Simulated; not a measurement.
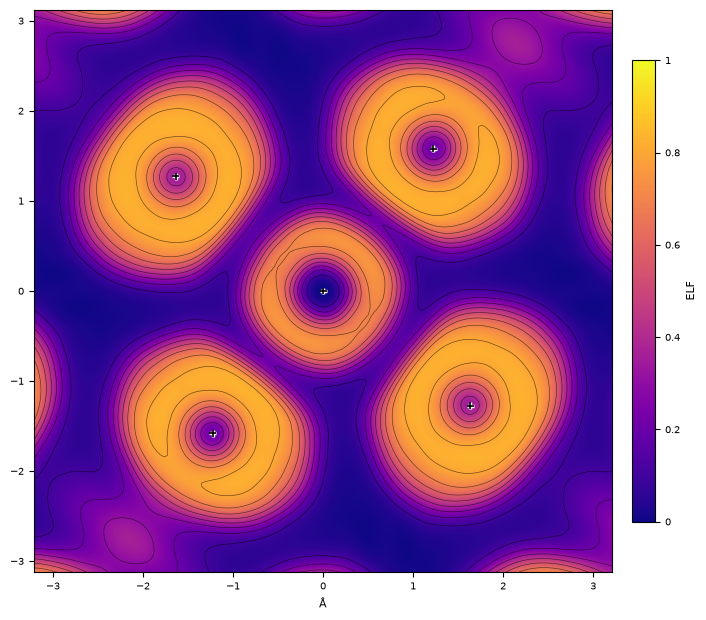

The electron localisation function on a plane through atoms (crosses mark nuclei in the plane).

Level of theory: DFT r2SCAN, scalar-relativistic, plane waves, PAW.

Candidates:
A. YC2, a = 3.63 Å, b = 3.63 Å, c = 6.15 Å, α = 90.00°, β = 90.00°, γ = 90.00°. Space group I4/mmm; changed on purpose from its base cell (volume × 0.97, shape and atoms relaxed); computed pressure about 4 GPa in this cell; computed without spin polarisation.
B. TaO2, a = 4.97 Å, b = 4.97 Å, c = 2.85 Å, α = 90.00°, β = 90.00°, γ = 90.00°. Space group P4₂/mnm; a cell that goes back to a database of computed crystals (as listed there, or changed since), not necessarily the ambient phase.
C. AlN, a = 5.39 Å, b = 3.11 Å, c = 10.05 Å, α = 90.00°, β = 97.71°, γ = 90.00°. Space group Cm; not relaxed (largest force 1.6 eV/Å).

**Which system is this?**

Candidate B: TaO2 on the (111) plane of the conventional cell, which holds Ta and O. Ta–O (2.00 Å): the ELF peaks at about 0.85 in the valence shell of O, 0.6 Å from its nucleus, and drops to about 0.20 between the two atoms (no localised pair shows between them). Ta–O (2.08 Å): the ELF peaks at about 0.80 in the valence shell of O, 0.6 Å from its nucleus, and drops to about 0.15 between the two atoms; no shared electron pair shows on this line.

Wall times: r2SCAN single point (2 runs, 6 to 8 atoms), 28 to 73 s each on 1 to 2 threads; r2SCAN fixed-volume relaxation (3 atoms), 1.8 min on one thread. They ran on Arm Neoverse V2 or Intel Xeon at 2.5 GHz (Skylake/Cascade Lake). Each time covers all that its run computed. The hosts were shared, so the times are rough. The program was a development build.
